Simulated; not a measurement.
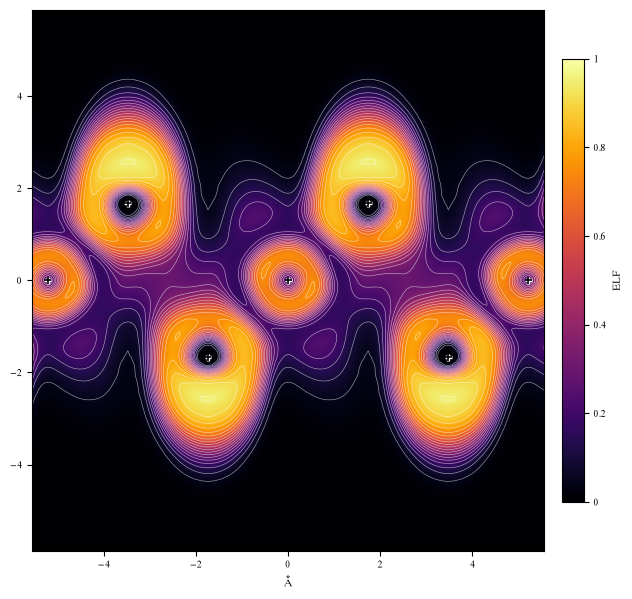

The ELF on a plane through atoms (crosses mark nuclei in the plane).

Method: DFT PBE+D3(BJ), scalar-relativistic, plane waves, PAW.

Candidates:
A. MoS2 (slab), a = 3.01 Å, b = 3.01 Å, c = 32.00 Å, α = 90.00°, β = 90.00°, γ = 120.00°. Changed on purpose from its base cell (biaxial strain -0.040, atoms relaxed); computed without spin polarisation.
B. ZrS (slab), a = 3.65 Å, b = 3.65 Å, c = 32.55 Å, α = 90.00°, β = 90.00°, γ = 90.00°. 

### Which system is this?

Candidate A: MoS2 on the (110) plane of the calculation cell, a cut from vacuum to vacuum, which holds Mo and S. Mo–S (2.41 Å): the ELF peaks at about 0.80 in the valence shell of S, 0.8 Å from its nucleus, and is about 0.40 at the midpoint.

Time and hardware: of two timed runs behind this, the shorter took 4.4 s of wall time and the longer 33 s, on 2 to 4 threads of AMD EPYC 9R45 (Zen 5) or Intel Xeon Platinum 8259CL (Skylake/Cascade Lake). Shared hosts; development build.
